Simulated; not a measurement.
System: C, space group Im-3m (No. 229).

The given structure:
```xyz
8
Lattice="-2.4291 2.4291 2.4291 2.4291 -2.4291 2.4291 2.4291 2.4291 -2.4291" Properties=species:S:1:pos:R:3 pbc="T T T"
C    -0.7906    0.7906    0.7906
C     1.6385    1.6385    1.6385
C     0.7906   -0.7906    0.7906
C     0.7906    0.7906   -0.7906
C     1.6385   -1.6385    1.6385
C     0.7906    0.7906    0.7906
C    -1.6385    1.6385    1.6385
C     1.6385    1.6385   -1.6385
```

Displacement pattern for amplitude 1 (x, y, z for each atom, in the order of the cell):
| atom | x | y | z |
| --- | --- | --- | --- |
| C1 | 0.82 | 0.41 | 0.41 |
| C2 | 0.82 | −0.41 | −0.41 |
| C3 | −0.82 | −0.41 | 0.41 |
| C4 | −0.82 | 0.41 | −0.41 |
| C5 | −0.82 | −0.41 | 0.41 |
| C6 | 0.82 | −0.41 | −0.41 |
| C7 | 0.82 | 0.41 | 0.41 |
| C8 | −0.82 | 0.41 | −0.41 |

Method: a normal mode of the cell frozen into a crystal at growing amplitude, by plane-wave density functional theory with PAW datasets, free energies less that of the undisturbed cell, pressure positive in compression; scalar-relativistic. Level: r2SCAN, no spin polarisation.

wave cutoff 500 eV; k mesh 8×8×8; occupations Gaussian; smearing width 0.05 eV; k shift (0, 0, 0) (mesh steps); start relaxed.

The points at mode amplitude −0.225, −0.075, 0.15 and 0.3 follow from computed ones by symmetry.

What does the calculation give for the energy change, force along the mode and pressure against mode amplitude? The mode amplitude takes the values −0.3000, −0.2250, −0.1500, −0.0750, 0.0000, 0.0375, 0.0750, 0.1125, 0.1500, 0.1875, 0.2250, 0.2625, 0.3000 Å.

The energy rises on both sides of the starting structure, which is therefore the lowest of these points. The energy change is 7361.9 meV/cell at mode amplitude −0.3000 Å and 7361.9 meV/cell at 0.3000 Å; the lowest computed point is at mode amplitude 0.0000 Å (0.0 meV/cell), in a single well. The force along the mode falls from 42.6 eV/Å at mode amplitude −0.3000 Å to −42.6 eV/Å at 0.3000 Å, and changes sign near 0.000 Å. The pressure goes from −13.4 GPa at mode amplitude −0.3000 Å to −13.4 GPa at 0.3000 Å, not monotonically, with a high of 0.0 GPa at 0.0000 Å.

```csv
"mode amplitude, largest move (Å)",energy change (meV/cell),force along the mode (eV/Å),pressure (GPa)
-0.3000,7361.9,42.6,-13.4
-0.2250,4364.3,36.5,-8.2
-0.1500,1999.3,26.1,-3.9
-0.0750,507.4,13.5,-1.0
0.0000,0.0,0.0,0.0
0.0375,127.3,-6.8,-0.2
0.0750,507.4,-13.5,-1.0
0.1125,1134.8,-20.0,-2.2
0.1500,1999.3,-26.1,-3.9
0.1875,3084.1,-31.7,-5.9
0.2250,4364.3,-36.5,-8.2
0.2625,5805.2,-40.2,-10.7
0.3000,7361.9,-42.6,-13.4
```

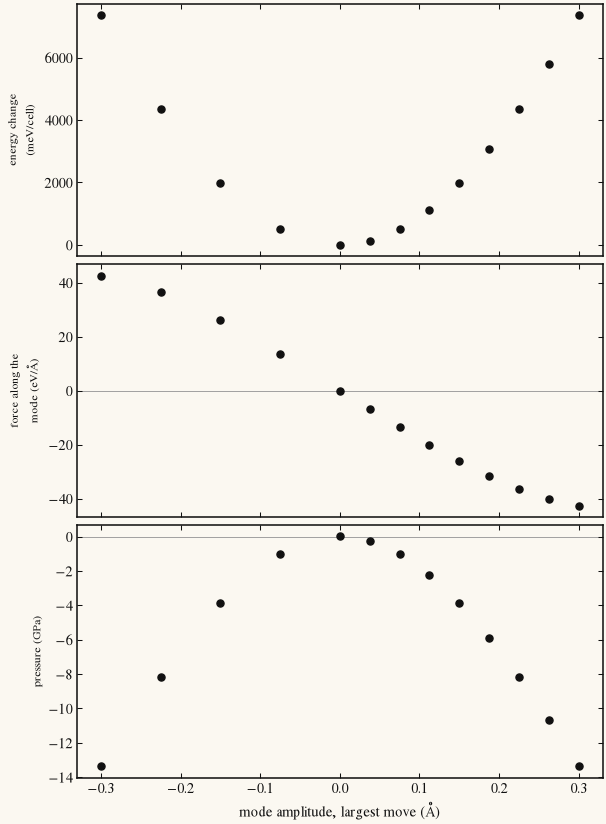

Run times: 9 of the runs behind this (r2SCAN single point; inputs of 8 atoms) took 2.4 to 8.6 s of wall time each (median 7.8 s), on 2 threads of Arm Neoverse V2. Launch command: `dft run input.yaml --threads 2 --pin off --max-ram 5120MiB --backend cpu --events-out ev --progress --plain --runs-dir out`. The hosts were shared with other jobs. The program was a development build.
